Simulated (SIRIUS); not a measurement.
**PbO2: 7 runs along one coordinate**

System: PbO2 (Fm-3m, 3 atoms in the cell).
Method: Kohn-Sham DFT of a periodic cell, PBEsol, dojo-sr-pbesol-0.4.1-standard, no spin polarisation (SIRIUS 7.10.0).

The 7 runs differ only in the geometry, by an even scaling of the cell at fixed fractional positions. The structure derives from a Materials Project entry.

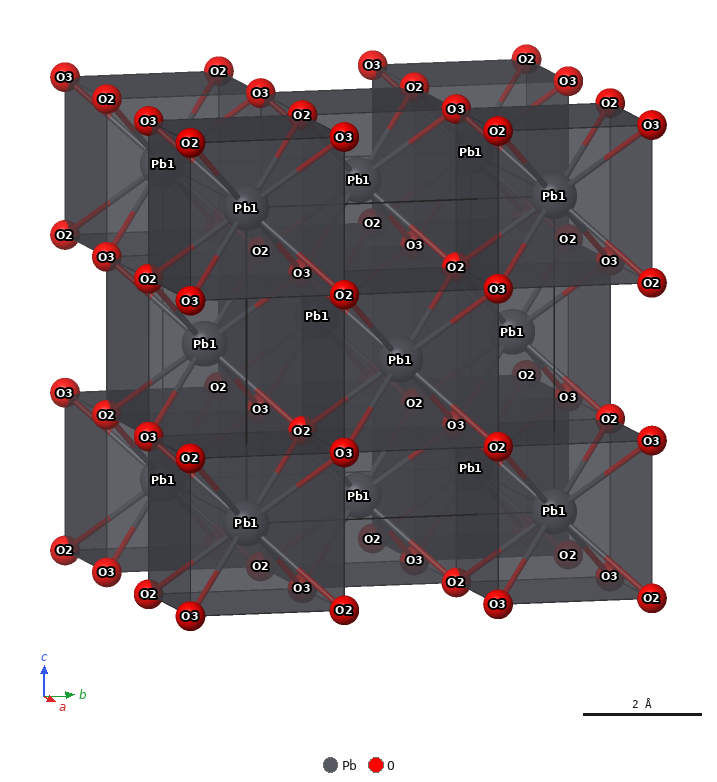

Figure 1. The structure of run 4 (polyhedral view of the cell 4 times as large as that of the calculation, set on its symmetry axes, seen slightly off an axis; polyhedra are completed across the faces of the cell; atoms are numbered from 1 in the order of the input).

**Input of run 4**
```
{
  "control": {
    "processing_unit": "cpu",
    "verbosity": 2,
    "num_bands_to_print": 21,
    "print_forces": true,
    "print_stress": true
  },
  "parameters": {
    "electronic_structure_method": "pseudopotential",
    "xc_functionals": ["XC_GGA_X_PBE_SOL", "XC_GGA_C_PBE_SOL"],
    "gk_cutoff": 9.2,
    "pw_cutoff": 18.4,
    "ngridk": [9, 9, 9],
    "shiftk": [0, 0, 0],
    "smearing": "fermi_dirac",
    "smearing_width": 0.0018374661,
    "num_bands": 21,
    "num_mag_dims": 0,
    "num_dft_iter": 100,
    "energy_tol": 1e-08,
    "density_tol": 1e-06
  },
  "iterative_solver": {
    "type": "davidson",
    "min_tolerance": 1e-09,
    "tolerance_scale": [0.1, 0.25]
  },
  "mixer": {
    "type": "anderson",
    "beta": 0.7,
    "max_history": 8
  },
  "settings": {
    "tol_ne": 1e-10,
    "pseudo_grid_cutoff": 6.5
  },
  "unit_cell": {
    "lattice_vectors": [
      [0.0, 0.707106781187, 0.707106781187],
      [0.707106781187, 0.0, 0.707106781187],
      [0.707106781187, 0.707106781187, 0.0]
    ],
    "lattice_vectors_scale": 7.2210096223,
    "atom_coordinate_units": "lattice",
    "atom_types": ["Pb", "O"],
    "atom_files": {
      "O": "O.json",
      "Pb": "Pb.json"
    },
    "atoms": {
      "Pb": [
        [0.0, 0.0, 0.0]
      ],
      "O": [
        [0.75, 0.75, 0.75],
        [0.25, 0.25, 0.25]
      ]
    }
  }
}
```

Command:
```bash
upf_to_json O.upf
upf_to_json Pb.upf
OMP_NUM_THREADS=1 sirius.scf --input=sirius.json --output=out.json --task=0
```

Lattice vectors (Å) and fractional positions of run 4:
```
   0.000000    2.701992    2.701992
   2.701992    0.000000    2.701992
   2.701992    2.701992    0.000000
Pb  0.000000  0.000000  0.000000
O   0.750000  0.750000  0.750000
O   0.250000  0.250000  0.250000
```

Run 5 has the same physical settings and fractional positions; its lattice vectors (Å) are:
```
   0.000000    2.719887    2.719887
   2.719887    0.000000    2.719887
   2.719887    2.719887    0.000000
```

**Results, with one run withheld**

```tsv
run	volume per atom (Å³)	free energy per atom, from the lowest run given (meV)	pressure (GPa)
1	12.362	4.59	4.54
2	12.625	0.00	1.05
3	12.888	0.82	−2.06
4	13.151	6.44	−4.80
5	13.414	?	?
6	13.677	29.87	−9.35
7	13.940	46.73	−11.22
```

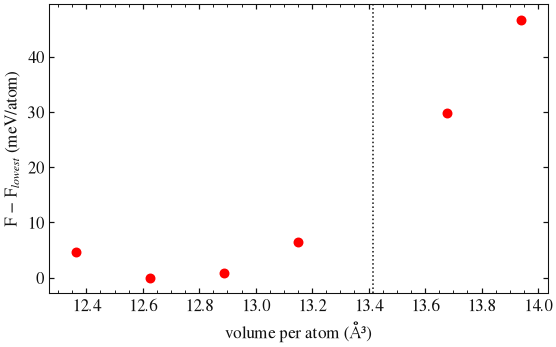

Figure 2. Free energy per atom of the runs given; the dotted line marks run 5.

Fit the runs given and predict run 5.

A cubic polynomial in V^(−2/3) (the Birch–Murnaghan form), fitted to the 6 runs given, misses them by at most 0.01 meV per atom. With x = V^(−2/3) − 0.18006 Å⁻², it reads F = 4.6919 − 2816.8 x + 3.9341e+05 x² + 1.1372e+06 x³ (meV per atom). At run 5 it gives 16.29 meV per atom, and the run itself gives 16.29. The slope of the fit gives a pressure −dF/dV of −7.18 GPa there, and the run prints −7.22 GPa. The fit has its minimum at 12.713 Å³ per atom, where V d²F/dV² gives 153 GPa: the bulk modulus at this level, since symmetry fixes the shape and the positions.

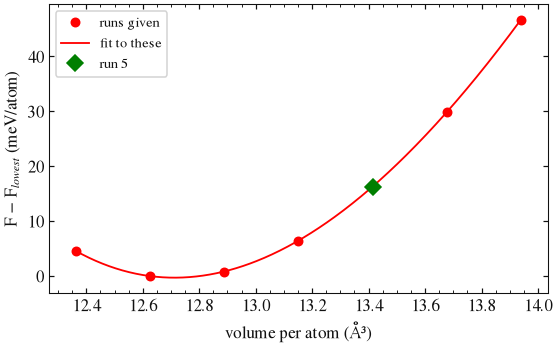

Figure 3. The fit and the withheld run.

**Some lines of the output (run 5)**
```
[...]
[find] Efermi                         :       0.35016999
[find] Total energy                   :    -103.15778447 (Ha),    -206.31556895 (Ry)
[find] Free energy (E-TS)             :    -103.15800672 (Ha),    -206.31601343 (Ry)
[find] Efermi                         :       0.34999768
[find] Total energy                   :    -103.15778453 (Ha),    -206.31556906 (Ry)
[find] Free energy (E-TS)             :    -103.15800677 (Ha),    -206.31601354 (Ry)
[find] Efermi                         :       0.35000357
[find] Total energy                   :    -103.15778453 (Ha),    -206.31556905 (Ry)
[find] Free energy (E-TS)             :    -103.15800677 (Ha),    -206.31601353 (Ry)
[find] Efermi                         :       0.35000528
[find] Efermi                         :       0.34998876
[find] Total energy                   :    -103.15778452 (Ha),    -206.31556905 (Ry)
[find] Efermi                         :       0.34998461
[find] Efermi                         :       0.34998634
```

Notes: Spin–orbit coupling is left out, which matters for Pb.

Time and hardware: 7 timed runs behind this (PBEsol single point; inputs of 3 atoms) took 70 to 76 s of wall time each (median 74 s), on one thread of Arm Neoverse V1. The hosts were shared with other jobs, which can slow a run.
